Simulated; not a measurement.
**Band-structure calculation of KIO3 (part 2 of 2)**

KIO3 (5 atoms in the cell); DFT, HSE06, plane waves, PAW, no spin polarisation; cutoff 420 eV, 4×4×4 k-mesh, fixed occupations. The structure derives from an entry of the Crystallography Open Database. The geometry comes from this level: r2SCAN (a point of a series of strains). It belongs to a series of runs on one base structure; here: uniaxial_y strain +4.5%.

Output, continued
```
--- Forces (eV/Å), atoms counted from 1 ---
  atom   1  K      0.00000000    -0.00106508    -0.01672564
  atom   2  I      0.00000000     0.00387640    -0.63511932
  atom   3  O     -0.35568544     0.20137929     0.21540102
  atom   4  O      0.00000000    -0.40557586     0.22101502
  atom   5  O      0.35568544     0.20137929     0.21540102
  max |Σ_I F_I| component: 2.79e-5 eV/Å
--- Stress (GPa, compression-positive) ---
       -1.875202      -0.000000       0.000000
       -0.000000      -2.794226       0.241204
        0.000000       0.241204      -1.043762
  P = ⅓ Tr σ = -1.9044 GPa (-19.044 kbar)
--- Band table (eV; the first three rows and the last of 24) ---
  k-point 0: bands = ["-45.5920", "-45.5872", "-45.4445", "-45.4409", "-45.3810", "-26.5453", "-18.1020", "-15.0683", "-15.0569", "-8.6887", "-8.6607", "-8.6581", "-6.2671", "-2.7180", "-2.6944", "-2.4011", "1.7991", "1.8124", "2.0999", "2.1297", "2.2505", "2.3373", "10.1717", "12.1939", "12.3927", "12.8200", "12.8677"]
  k-point 1: bands = ["-45.5920", "-45.5872", "-45.4445", "-45.4409", "-45.3811", "-26.5439", "-18.0364", "-15.1663", "-15.0644", "-8.6870", "-8.6634", "-8.6600", "-6.7023", "-2.7346", "-2.6688", "-1.3579", "1.6301", "1.7028", "1.9178", "2.1269", "2.3418", "2.4594", "10.3706", "11.2624", "12.1062", "12.7341", "13.0168"]
  k-point 2: bands = ["-45.5920", "-45.5871", "-45.4444", "-45.4410", "-45.3811", "-26.5425", "-17.9657", "-15.2808", "-15.0605", "-8.6905", "-8.6659", "-8.6620", "-7.0188", "-2.6874", "-2.6178", "-0.5466", "1.4912", "1.6794", "1.9303", "2.1137", "2.3239", "2.5735", "9.3692", "11.8038", "11.9010", "12.6159", "13.3151"]
  k-point 23: bands = ["-45.5917", "-45.5871", "-45.4446", "-45.4409", "-45.3814", "-26.5369", "-17.6030", "-15.3790", "-15.3620", "-8.9297", "-8.7213", "-8.7101", "-8.5824", "-0.6469", "-0.5361", "-0.4982", "0.9149", "0.9199", "2.4718", "2.5107", "2.8665", "3.8804", "7.8602", "7.8712", "9.5074", "13.1969", "14.5876"]
```

File bands.tsv
```
# k_distance	band_0	band_1	band_2	band_3	band_4	band_5	band_6	band_7	band_8	band_9	band_10	band_11	band_12	band_13	band_14	band_15	band_16	band_17	band_18	band_19	band_20	band_21	band_22	band_23	band_24	band_25	band_26
# fermi_ev = 3.880397
# lock_threshold_ev = 1e-6
# [0, 0, 0] at k_distance = 0.000000
# [0.5, 0.5, 0.5] at k_distance = 1.185475
# [0.5253790778, 0.4746209222, 0.5] at k_distance = 1.236590
# [0.5, -0.4746209222, 0.4746209222] at k_distance = 2.561196
# [0.5, 0, 0] at k_distance = 3.486672
# [0.4873104611, -0.4873104611, 0] at k_distance = 4.166408
# [0.5126895389, 0, 0.4873104611] at k_distance = 5.118824
# [0.5, 0, 0.5] at k_distance = 5.143567
# levels_relative_to = fermi_ev
# free_energy_ev = -10754.419041
# largest_residual_norms_ev = 8.390e-5 7.501e-5 5.983e-5 8.320e-5 6.670e-5 1.793e-4 3.453e-4 3.645e-4 4.088e-4 5.268e-4 6.765e-4 4.718e-4 3.291e-4 6.906e-4 9.353e-4 1.142e-3 1.329e-3 1.869e-3 2.467e-3 2.469e-3 2.057e-3 3.258e-3 1.273e-3 1.423e-3 1.741e-3 1.901e-3 2.367e-3
0.000000	-49.472405	-49.467616	-49.324913	-49.321254	-49.261406	-30.425742	-21.982423	-18.948728	-18.937266	-12.569052	-12.541134	-12.538525	-10.147466	-6.598410	-6.574768	-6.281466	-2.081300	-2.068038	-1.780459	-1.750661	-1.629916	-1.543103	6.291295	8.313509	8.512296	8.939567	8.987335
1.185475	-49.472092	-49.467475	-49.324964	-49.321263	-49.261780	-30.417286	-21.483445	-19.259425	-19.242373	-12.810143	-12.601658	-12.590478	-12.462773	-4.527271	-4.416532	-4.378631	-2.965536	-2.960501	-1.408587	-1.369703	-1.013849	0.000000	3.979836	3.990762	5.626955	9.316516	10.707234
1.236590	-49.472093	-49.467477	-49.324961	-49.321261	-49.261781	-30.417318	-21.485740	-19.258830	-19.241126	-12.803517	-12.601408	-12.589527	-12.459507	-4.571481	-4.427216	-4.342783	-2.970920	-2.955517	-1.410545	-1.383067	-1.017781	-0.011763	3.986613	4.027312	5.647044	9.317360	10.707537
2.561196	-49.472092	-49.467470	-49.324959	-49.321260	-49.261780	-30.417315	-21.485577	-19.258908	-19.241022	-12.803945	-12.601288	-12.590022	-12.459901	-4.574438	-4.405369	-4.362282	-2.967974	-2.957475	-1.417502	-1.374459	-1.017086	-0.008350	3.991885	4.016755	5.646839	9.318829	10.698526
3.486672	-49.472238	-49.467587	-49.325000	-49.321190	-49.261540	-30.422297	-21.808362	-19.214680	-18.931973	-12.584148	-12.543924	-12.536471	-11.048234	-6.544108	-6.379749	-4.317071	-2.437494	-2.232671	-1.944111	-1.801437	-1.573454	-1.178994	5.524238	7.839367	8.023754	8.741782	9.625299
4.166408	-49.472047	-49.467599	-49.325073	-49.321113	-49.261675	-30.419439	-21.624739	-19.272861	-19.101752	-12.620390	-12.567709	-12.530210	-11.921711	-6.309711	-4.515789	-4.385573	-2.794514	-2.643502	-1.780968	-1.771447	-1.126034	-0.451691	4.583879	5.323585	7.590204	9.342271	9.987052
5.118824	-49.472273	-49.467464	-49.324899	-49.321317	-49.261652	-30.419907	-21.658070	-19.265614	-19.084916	-12.608191	-12.555715	-12.534194	-11.757110	-6.486245	-4.515984	-4.379896	-2.834644	-2.600667	-1.838842	-1.808854	-1.167450	-0.593921	4.657355	5.440625	7.826854	9.217676	9.820840
5.143567	-49.472273	-49.467463	-49.324898	-49.321318	-49.261651	-30.419899	-21.657481	-19.266084	-19.085220	-12.608321	-12.555703	-12.534189	-11.759063	-6.485795	-4.495836	-4.396779	-2.831935	-2.603005	-1.838177	-1.808713	-1.164883	-0.592605	4.651747	5.434181	7.825738	9.221049	9.819621
```

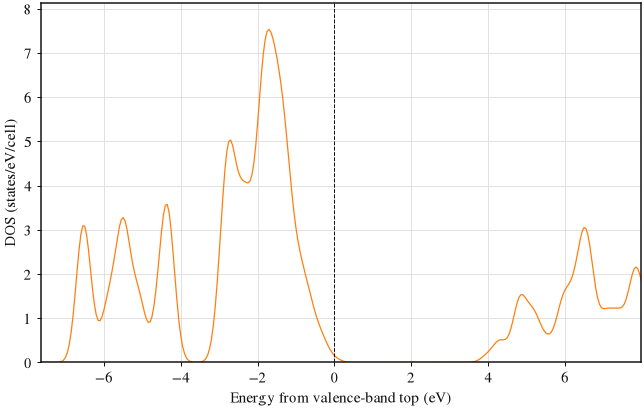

Fig. 1: Density of states (the curve is built from the levels of the k mesh with Gaussians 0.4 eV wide, which also blur the band edges), with energies from the valence-band top. There is a gap of 3.98 eV on the k-point mesh. Small ripples come from the finite k-point mesh.

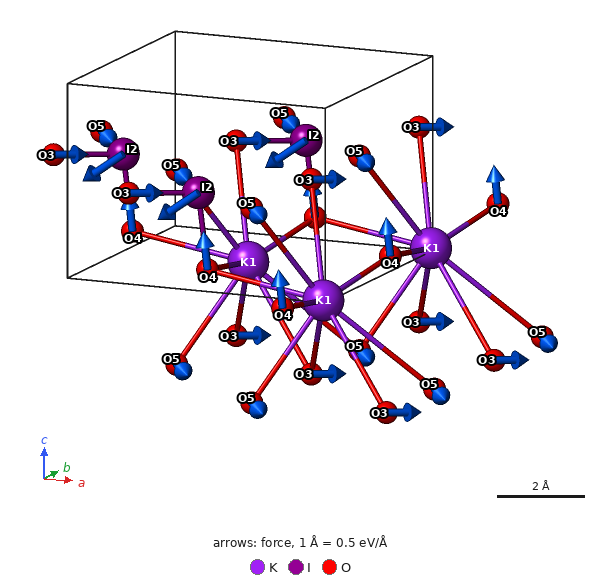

Fig. 2: Forces on the atoms as blue arrows (ball-and-stick view of the cell 2 times as large as that of the calculation, set on its symmetry axes, seen slightly off an axis; bonded neighbours outside the cell are drawn too; atoms are numbered from 1 in the order of the input); the smallest are left out. The largest act on I2 (0.64 eV/Å); all 3 O atoms (0.46 eV/Å). The geometry is not a stationary point of this energy.

This output came from the following input.

Input
```yaml
crystal:
  lattice:
    - [3.119655814, 1.8814647059, 2.6500698427]
    - [-3.119655814, 1.8814647059, 2.6500698427]
    - [0.0, -3.7629294119, 2.6500698426]
  atoms:
    - { symbol: K, position: [-0.0073851561, -0.0073851561, 0.0117035808] }
    - { symbol: I, position: [0.5077414202, 0.5077414202, 0.5038843715] }
    - { symbol: O, position: [0.5544232494, 0.1066278985, 0.5385371378] }
    - { symbol: O, position: [0.5434925879, 0.5434925879, 0.1122377721] }
    - { symbol: O, position: [0.1066278985, 0.5544232494, 0.5385371378] }
kpoints:
  mp_grid: { grid: [4, 4, 4] }
  band_path:
    path:
      - [0.0, 0.0, 0.0]
      - [0.5, 0.5, 0.5]
      - [0.5253790778, 0.4746209222, 0.5]
      - [0.5, -0.4746209222, 0.4746209222]
      - [0.5, 0.0, 0.0]
      - [0.4873104611, -0.4873104611, 0.0]
      - [0.5126895389, 0.0, 0.4873104611]
      - [0.5, 0.0, 0.5]
    npoints: 1
hamiltonian:
  xc: hse06
scf:
  occupations: { method: fixed }
  n_extra_bands: 5
output:
  forces: true
  stress: true
  eigenvalues: true
```

Launched with:
```bash
dft run input.yaml --threads 4 --pin off --max-ram 4608MiB --backend cpu --events-out ev --progress --plain --runs-dir out
```

Results in brief

```tsv
quantity	value
outcome	converged
space group (tolerance 0.01 Å)	Cm (8)
electrons treated	44
free energy	−10754.4190 eV
Fermi energy	3.880 eV
gap on the k-point mesh	3.98 eV
pressure	−1.90 GPa
largest force (length of the vector)	0.635 eV/Å
hardware	4 threads of Arm Neoverse N1, 24 GiB of memory available, shared host
wall time	2.1 min (CPU time 7.9 min)
peak memory	1.9 GiB
```

Warnings of the run: the exchange loop's threshold is looser than advised for the stress; the SCF threshold is looser than advised for the printed stress. Spin-orbit coupling is left out, which matters for I.
